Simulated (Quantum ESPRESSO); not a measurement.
Cu$_{3}$Pt: band-structure run (part 2 of 2)

The same run, continued: Cu$_{3}$Pt (4 atoms in the cell); Kohn-Sham DFT of a periodic cell, PBEsol, GBRV 1.5 PBEsol, no spin polarisation (Quantum ESPRESSO 7.5); cutoff 761.92 eV, 7×7×7 k-mesh, fermi-dirac of 0.05 eV. The structure derives from an entry of the Crystallography Open Database.

## The program's output, continued
```
          k = 0.0000 0.2857 0.4286 (  2439 PWs)   bands (ev):

   -94.5464 -94.5438 -94.5421 -52.1152 -52.1055 -52.1040 -52.0925 -52.0883
   -52.0871 -52.0781 -52.0729 -52.0692 -34.9535 -34.9508 -34.9466  10.8492
    11.9212  12.9734  13.2337  13.3460  13.5240  13.6792  14.0567  14.0785
    14.3483  14.4174  14.6377  15.1725  15.2169  15.3390  15.4116  15.5495
    15.8523  15.9388  16.3134  16.3224  16.9201  19.4816  20.9592  24.7713
    26.0148  26.5823  27.5618  29.9958  30.0252  31.2889  31.4336  32.2290

          k = 0.0000 0.4286 0.4286 (  2440 PWs)   bands (ev):

   -94.5452 -94.5439 -94.5432 -52.1161 -52.1105 -52.0974 -52.0901 -52.0884
   -52.0883 -52.0845 -52.0710 -52.0669 -34.9532 -34.9531 -34.9466  11.6054
    12.1302  13.0514  13.2386  13.4837  13.5603  13.6525  14.1373  14.2004
    14.2799  14.2887  14.5104  15.1103  15.1932  15.2059  15.2805  15.4746
    15.5982  15.8381  15.8867  16.8024  17.2722  18.3649  19.4794  25.9247
    26.8433  27.5227  27.6137  28.8657  29.0618  30.3367  30.3419  34.2092

          k = 0.1429 0.1429 0.1429 (  2433 PWs)   bands (ev):

   -94.5494 -94.5415 -94.5415 -52.1213 -52.1118 -52.1118 -52.0878 -52.0878
   -52.0813 -52.0766 -52.0668 -52.0668 -34.9483 -34.9477 -34.9477   8.7122
    12.1533  12.1533  12.8825  12.8825  12.9982  13.0989  14.4197  14.7203
    14.7203  15.3716  15.3716  15.4508  15.4508  15.5923  15.6885  16.0242
    16.2408  16.2408  16.6637  16.6637  19.3447  19.3447  19.4244  26.7105
    26.7105  26.7124  27.4874  27.8659  27.8659  29.7722  32.0168  32.0168

          k = 0.1429 0.1429 0.2857 (  2435 PWs)   bands (ev):

   -94.5483 -94.5425 -94.5415 -52.1203 -52.1083 -52.1044 -52.0918 -52.0890
   -52.0824 -52.0791 -52.0687 -52.0685 -34.9512 -34.9480 -34.9476   9.4145
    12.2628  12.4320  13.0493  13.0573  13.2389  13.3159  14.2379  14.7737
    14.8118  14.8284  14.8514  14.9445  15.3524  15.4862  15.5250  15.8819
    15.9894  16.0324  16.4473  16.6796  17.6481  20.4199  20.6278  25.0693
    25.1348  27.4620  27.7263  28.1573  30.0657  30.1037  31.7435  32.7020

          k = 0.1429 0.1429 0.4286 (  2444 PWs)   bands (ev):

   -94.5470 -94.5438 -94.5415 -52.1172 -52.1037 -52.1004 -52.0962 -52.0929
   -52.0813 -52.0775 -52.0729 -52.0705 -34.9538 -34.9480 -34.9476  10.4373
    11.7052  12.7796  13.1314  13.2659  13.5957  13.7175  13.9984  14.2088
    14.4148  14.6441  14.7523  15.0104  15.2711  15.3479  15.4311  15.7995
    15.8571  16.0579  16.2486  16.3591  16.7256  21.6425  21.9906  23.2210
    23.6525  27.7291  28.1734  29.4546  29.8396  29.9371  31.4833  34.0996

          k = 0.1429 0.2857 0.2857 (  2432 PWs)   bands (ev):

   -94.5474 -94.5428 -94.5421 -52.1219 -52.1050 -52.1006 -52.0962 -52.0887
   -52.0864 -52.0759 -52.0706 -52.0675 -34.9512 -34.9505 -34.9477  10.0586
    12.4359  12.5532  13.1528  13.2790  13.3226  13.5505  14.1011  14.4682
    14.5804  14.6722  14.7671  14.8346  15.3228  15.3374  15.4077  15.7272
    15.9526  15.9627  16.3880  16.5172  18.2409  18.8059  21.3265  23.0703
    25.9290  26.1840  27.9220  30.4858  30.7808  30.7829  31.0358  32.5408

          k = 0.1429 0.2857 0.4286 (  2455 PWs)   bands (ev):

   -94.5462 -94.5438 -94.5423 -52.1210 -52.1063 -52.0991 -52.0975 -52.0925
   -52.0809 -52.0745 -52.0721 -52.0692 -34.9533 -34.9507 -34.9477  10.9851
    11.9604  12.7283  13.1581  13.3436  13.7222  13.8715  14.0325  14.2512
    14.4435  14.4987  14.6424  14.9263  15.1315  15.2037  15.2941  15.6881
    15.9095  16.1622  16.2620  16.4349  16.9863  19.6247  20.8691  22.9870
    24.3218  27.2612  28.3508  29.4233  30.2864  31.3997  32.6814  33.1731

          k = 0.1429 0.4286 0.4286 (  2436 PWs)   bands (ev):

   -94.5451 -94.5439 -94.5433 -52.1225 -52.1107 -52.0988 -52.0985 -52.0885
   -52.0799 -52.0769 -52.0708 -52.0669 -34.9530 -34.9528 -34.9477  11.6268
    12.1319  12.5599  12.8675  13.6555  14.0495  14.0533  14.2625  14.3172
    14.3421  14.5066  14.5418  14.8860  15.0290  15.0324  15.0515  15.6163
    15.8351  16.0388  16.1833  16.7466  17.3106  18.3673  19.3351  24.0483
    25.3624  25.7460  27.1073  29.7480  30.9004  31.4945  33.4490  34.3615

          k = 0.2857 0.2857 0.2857 (  2443 PWs)   bands (ev):

   -94.5466 -94.5428 -94.5428 -52.1263 -52.1038 -52.1038 -52.0992 -52.0855
   -52.0855 -52.0733 -52.0679 -52.0679 -34.9512 -34.9502 -34.9502  10.5892
    12.4145  12.4145  13.0934  13.5086  13.5086  13.9281  14.0889  14.5221
    14.6290  14.6290  14.7385  14.7385  15.1059  15.1337  15.1337  15.8520
    15.8520  15.9838  16.5175  16.5175  19.0579  19.0579  19.1521  23.3442
    24.2348  24.2348  28.6898  30.9040  30.9040  31.9020  32.3275  35.2995

          k = 0.2857 0.2857 0.4286 (  2429 PWs)   bands (ev):

   -94.5456 -94.5438 -94.5428 -52.1279 -52.1068 -52.1060 -52.1022 -52.0850
   -52.0764 -52.0708 -52.0697 -52.0688 -34.9528 -34.9506 -34.9500  11.3108
    12.0105  12.3311  12.8907  13.6207  14.0352  14.1762  14.3396  14.5136
    14.5772  14.6759  14.7350  14.7554  14.8904  14.9816  14.9867  15.9174
    16.0937  16.1347  16.3994  16.4909  17.2652  19.4641  19.8323  22.1411
    22.9141  25.2611  26.8413  31.5156  32.2515  32.5982  34.3145  34.9676

          k = 0.2857 0.4286 0.4286 (  2432 PWs)   bands (ev):

   -94.5448 -94.5439 -94.5435 -52.1315 -52.1108 -52.1066 -52.1063 -52.0788
   -52.0735 -52.0699 -52.0696 -52.0668 -34.9525 -34.9523 -34.9500  11.6529
    12.0012  12.0714  12.5791  13.9367  14.3205  14.3593  14.5936  14.6534
    14.7135  14.7569  14.8220  14.8290  14.8783  14.9305  14.9875  15.8618
    16.1058  16.3233  16.4889  16.5629  17.4597  18.1699  18.8006  22.3512
    23.3292  23.9035  25.0397  32.6873  33.4873  34.4237  34.7872  35.9812

          k = 0.4286 0.4286 0.4286 (  2422 PWs)   bands (ev):

   -94.5444 -94.5439 -94.5439 -52.1368 -52.1110 -52.1109 -52.1109 -52.0721
   -52.0721 -52.0668 -52.0668 -52.0668 -34.9521 -34.9519 -34.9519  11.6849
    11.8071  11.8071  12.4577  14.2562  14.2562  14.4870  14.6046  14.6046
    14.6241  14.6241  14.6913  15.4895  15.5287  15.5287  15.9589  15.9886
    16.2852  16.2852  16.5101  16.5101  17.5187  17.6610  17.6610  21.4532
    22.8030  22.8030  23.5218  35.2725  35.2725  35.6358  36.0938  36.4435

     the Fermi energy is    17.2607 ev

!    total energy              =   -1421.12917362 Ry
     estimated scf accuracy    <          5.5E-10 Ry
     smearing contrib. (-TS)   =      -0.00135065 Ry
     internal energy E=F+TS    =   -1421.12782297 Ry

     The total energy is F=E-TS. E is the sum of the following terms:
     one-electron contribution =    -850.13658782 Ry
     hartree contribution      =     474.30880712 Ry
     xc contribution           =    -171.88631816 Ry
     ewald contribution        =    -873.41372410 Ry

     convergence has been achieved in  14 iterations

     negative rho (up, down):  1.744E-01 0.000E+00

     Forces acting on atoms (cartesian axes, Ry/au):

     atom    1 type  1   force =     0.00000000    0.00000000    0.00000000
     atom    2 type  2   force =     0.00000000    0.00000000    0.00000000
     atom    3 type  2   force =     0.00000000    0.00000000    0.00000000
     atom    4 type  2   force =     0.00000000    0.00000000    0.00000000

     Total force =     0.000000     Total SCF correction =     0.000000

     Computing stress (Cartesian axis) and pressure

     negative rho (up, down):  1.744E-01 0.000E+00
          total   stress  (Ry/bohr**3)                   (kbar)     P=      -61.89
  -0.00042074   0.00000000   0.00000000          -61.89        0.00        0.00
   0.00000000  -0.00042074   0.00000000            0.00      -61.89        0.00
   0.00000000   0.00000000  -0.00042074            0.00        0.00      -61.89

=------------------------------------------------------------------------------=
   JOB DONE.
=------------------------------------------------------------------------------=
```

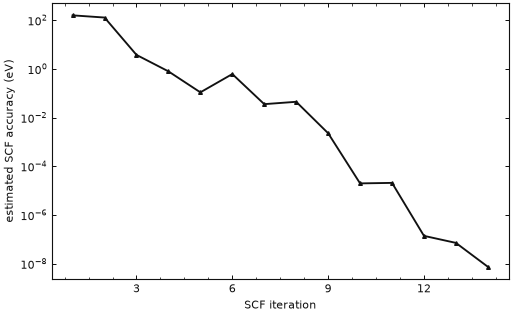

Figure 1. Convergence of the self-consistent field: estimated SCF accuracy against the iteration. The field takes 14 iterations in all.

This output came from the following input.

## Input file
```
&CONTROL
  calculation = 'scf'
  prefix = 'pwscf'
  outdir = './tmp'
  pseudo_dir = './pseudo'
  tprnfor = .true.
  tstress = .true.
  disk_io = 'low'
/
&SYSTEM
  ibrav = 0
  nat = 4
  ntyp = 2
  ecutwfc = 56
  ecutrho = 448
  nbnd = 48
  occupations = 'smearing'
  smearing = 'fd'
  degauss = 0.00367493
/
&ELECTRONS
  conv_thr = 8d-10
  electron_maxstep = 120
  mixing_beta = 0.5
/
ATOMIC_SPECIES
Pt   195.0840 pt_pbesol_v1.4.uspp.F.UPF
Cu    63.5460 cu_pbesol_v1.2.uspp.F.UPF
CELL_PARAMETERS angstrom
   3.7100000000    0.0000000000    0.0000000000
   0.0000000000    3.7100000000    0.0000000000
   0.0000000000    0.0000000000    3.7100000000
ATOMIC_POSITIONS crystal
Pt     0.0000000000    0.0000000000    0.0000000000
Cu     0.5000000000    0.5000000000    0.0000000000
Cu     0.5000000000    0.0000000000    0.5000000000
Cu     0.0000000000    0.5000000000    0.5000000000
K_POINTS automatic
7 7 7 0 0 0
```

## File bands.in
```
&CONTROL
  calculation = 'bands'
  prefix = 'pwscf'
  outdir = './tmp'
  pseudo_dir = './pseudo'
  disk_io = 'low'
  verbosity = 'high'
/
&SYSTEM
  ibrav = 0
  nat = 4
  ntyp = 2
  ecutwfc = 56
  ecutrho = 448
  nbnd = 48
  occupations = 'smearing'
  smearing = 'fd'
  degauss = 0.00367493
/
&ELECTRONS
  conv_thr = 1d-08
  electron_maxstep = 120
  mixing_beta = 0.5
  diago_full_acc = .true.
  startingwfc = 'random'
/
ATOMIC_SPECIES
Pt   195.0840 pt_pbesol_v1.4.uspp.F.UPF
Cu    63.5460 cu_pbesol_v1.2.uspp.F.UPF
CELL_PARAMETERS angstrom
   3.7100000000    0.0000000000    0.0000000000
   0.0000000000    3.7100000000    0.0000000000
   0.0000000000    0.0000000000    3.7100000000
ATOMIC_POSITIONS crystal
Pt     0.0000000000    0.0000000000    0.0000000000
Cu     0.5000000000    0.5000000000    0.0000000000
Cu     0.5000000000    0.0000000000    0.5000000000
Cu     0.0000000000    0.5000000000    0.5000000000
K_POINTS crystal
60
 0.0000000000  0.0000000000  0.0000000000 1
 0.0000000000  0.0714285714  0.0000000000 1
 0.0000000000  0.1428571429  0.0000000000 1
 0.0000000000  0.2142857143  0.0000000000 1
 0.0000000000  0.2857142857  0.0000000000 1
 0.0000000000  0.3571428571  0.0000000000 1
 0.0000000000  0.4285714286  0.0000000000 1
 0.0000000000  0.5000000000  0.0000000000 1
 0.0714285714  0.5000000000  0.0000000000 1
 0.1428571429  0.5000000000  0.0000000000 1
 0.2142857143  0.5000000000  0.0000000000 1
 0.2857142857  0.5000000000  0.0000000000 1
 0.3571428571  0.5000000000  0.0000000000 1
 0.4285714286  0.5000000000  0.0000000000 1
 0.5000000000  0.5000000000  0.0000000000 1
 0.4545454545  0.4545454545  0.0000000000 1
 0.4090909091  0.4090909091  0.0000000000 1
 0.3636363636  0.3636363636  0.0000000000 1
 0.3181818182  0.3181818182  0.0000000000 1
 0.2727272727  0.2727272727  0.0000000000 1
 0.2272727273  0.2272727273  0.0000000000 1
 0.1818181818  0.1818181818  0.0000000000 1
 0.1363636364  0.1363636364  0.0000000000 1
 0.0909090909  0.0909090909  0.0000000000 1
 0.0454545455  0.0454545455  0.0000000000 1
 0.0000000000  0.0000000000  0.0000000000 1
 0.0357142857  0.0357142857  0.0357142857 1
 0.0714285714  0.0714285714  0.0714285714 1
 0.1071428571  0.1071428571  0.1071428571 1
 0.1428571429  0.1428571429  0.1428571429 1
 0.1785714286  0.1785714286  0.1785714286 1
 0.2142857143  0.2142857143  0.2142857143 1
 0.2500000000  0.2500000000  0.2500000000 1
 0.2857142857  0.2857142857  0.2857142857 1
 0.3214285714  0.3214285714  0.3214285714 1
 0.3571428571  0.3571428571  0.3571428571 1
 0.3928571429  0.3928571429  0.3928571429 1
 0.4285714286  0.4285714286  0.4285714286 1
 0.4642857143  0.4642857143  0.4642857143 1
 0.5000000000  0.5000000000  0.5000000000 1
 0.4545454545  0.5000000000  0.4545454545 1
 0.4090909091  0.5000000000  0.4090909091 1
 0.3636363636  0.5000000000  0.3636363636 1
 0.3181818182  0.5000000000  0.3181818182 1
 0.2727272727  0.5000000000  0.2727272727 1
 0.2272727273  0.5000000000  0.2272727273 1
 0.1818181818  0.5000000000  0.1818181818 1
 0.1363636364  0.5000000000  0.1363636364 1
 0.0909090909  0.5000000000  0.0909090909 1
 0.0454545455  0.5000000000  0.0454545455 1
 0.0000000000  0.5000000000  0.0000000000 1
 0.5000000000  0.5000000000  0.0000000000 1
 0.5000000000  0.5000000000  0.0625000000 1
 0.5000000000  0.5000000000  0.1250000000 1
 0.5000000000  0.5000000000  0.1875000000 1
 0.5000000000  0.5000000000  0.2500000000 1
 0.5000000000  0.5000000000  0.3125000000 1
 0.5000000000  0.5000000000  0.3750000000 1
 0.5000000000  0.5000000000  0.4375000000 1
 0.5000000000  0.5000000000  0.5000000000 1
```

Launched with:
```bash
OMP_NUM_THREADS=1 mpirun -n 2 pw.x -nk 2 -in pw.in > pw.out
OMP_NUM_THREADS=1 mpirun -n 2 pw.x -nk 2 -in bands.in > bands.out
```

## Key numbers

```csv
quantity,value
outcome,converged
space group (tolerance 0.01 Å),Pm-3m (221)
electrons treated,73
free energy,−19335.4474 eV
Fermi energy,17.261 eV
gap on the k-point mesh,none (metallic)
pressure,−6.19 GPa
largest force (length of the vector),under 0.001 eV/Å
hardware,"2 threads of Arm Neoverse V1, 24 GiB of memory available, shared host"
wall time,1.9 min (CPU time 3.8 min)
peak memory,0.34 GiB
```

## Notes

Notes on the run: negative rho. Spin–orbit coupling is left out, which matters for Pt. The cell is under a tension of 6.2 GPa at this level, so it is not at its volume of zero pressure.
